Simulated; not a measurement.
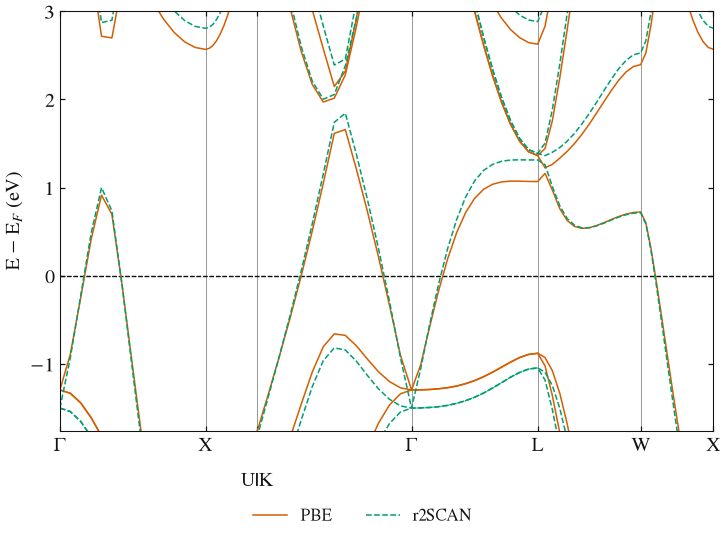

Band structures of SnP, space group Fm-3m, 2 atoms in the cell, by two methods on the same cell. Each is counted from its own Fermi level.

How do the methods compare?

Answer. Both give a metal. The 3 bands that come within 1 eV of the Fermi level differ by 0.20 eV on average and by 0.33 eV at most (between X and U).

Settings. PBE: DFT PBE, scalar-relativistic, plane waves, PAW, no spin polarisation, 18×18×18 k mesh, 420 eV cutoff, Gaussian smearing of 0.1 eV. r2SCAN: DFT r2SCAN, scalar-relativistic, plane waves, PAW, no spin polarisation, 18×18×18 k mesh, 500 eV cutoff, Gaussian smearing of 0.1 eV.

Of two timed runs behind this (inputs of 2 atoms), the shorter took 26 s of wall time and the longer 35 s, on one thread of Intel Xeon at 2.7 GHz. The hosts were shared, so the times are rough. The program was a development build.
